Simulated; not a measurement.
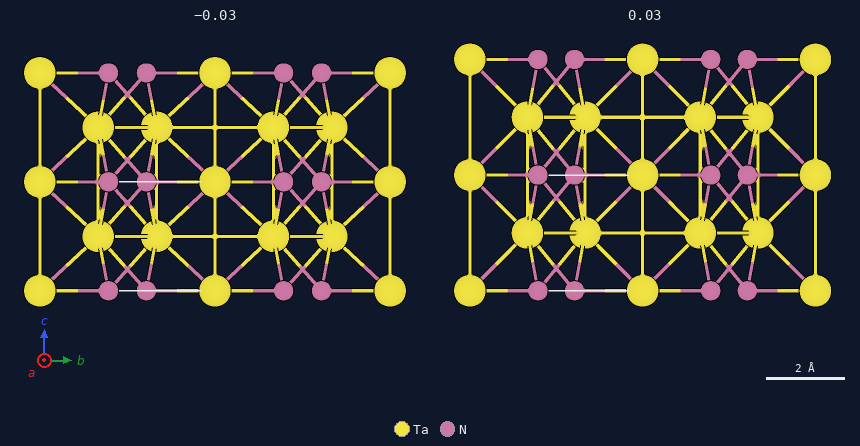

A crystal of TaN (set up in P-62m), under uniaxial strain along c (a, b and atoms relaxed), with energies (extrapolated to zero smearing) counted from the relaxed crystal, which is the row at zero. The picture shows the first and the last member. A ball-and-stick model of the cell of the calculation, repeated 1 × 2 × 2 with one cell outlined, seen along the a axis.

Computed with an electronic-structure code: DFT PBEsol, scalar-relativistic, plane waves, PAW. Settings: plane-wave cutoff 420 eV; k-point mesh 12 × 12 × 12; occupations gaussian; smearing width 0.1 eV; no spin polarisation; force threshold 0.008 eV/Å.

```json
{"strain": "−0.03", "energy (meV/atom)": "20.81", "a (Å)": "5.215", "c (Å)": "2.809"}
{"strain": "−0.02", "energy (meV/atom)": "9.01", "a (Å)": "5.203", "c (Å)": "2.838"}
{"strain": "−0.01", "energy (meV/atom)": "?", "a (Å)": "?", "c (Å)": "?"}
{"strain": "0.0", "energy (meV/atom)": "0.00", "a (Å)": "5.179", "c (Å)": "2.896"}
{"strain": "0.01", "energy (meV/atom)": "2.06", "a (Å)": "5.167", "c (Å)": "2.925"}
{"strain": "0.02", "energy (meV/atom)": "8.09", "a (Å)": "5.155", "c (Å)": "2.954"}
{"strain": "0.03", "energy (meV/atom)": "17.94", "a (Å)": "5.145", "c (Å)": "2.983"}
```

> Fill in the missing row.

A parabola through three neighbouring rows (−0.03, −0.02, 0.0) gives, with Lagrange weights, (−0.3333)(20.81) + (1.0000)(9.01) + (0.3333)(0.00) = 2.07 meV/atom. The calculation gives 2.20 meV/atom (a = 5.191 Å, c = 2.867 Å). The estimate is 0.13 meV/atom too low. From the first member to the last: Ta–Ta 2.809 → 2.983 Å, Ta–Ta 3.011 → 2.970 Å, N–Ta 2.135 → 2.174 Å.

The whole series:

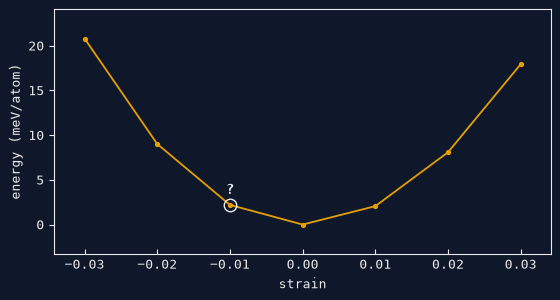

Whether another phase lies lower wasn't checked.

Wall times with 6 atoms in the input, where recorded: PBEsol single point, 23 s on one thread of Arm Neoverse V2; PBEsol cell relaxation (6 runs), 3.6 to 7 min each on one thread of Intel Xeon at 2.7 GHz. Launch command: `dft run input.yaml --threads 1 --pin off --max-ram 2560MiB --backend cpu --events-out ev --progress --plain --runs-dir out`. The times give a sense of scale, and aren't a controlled comparison. The hosts were shared with other jobs. The program was a development build.
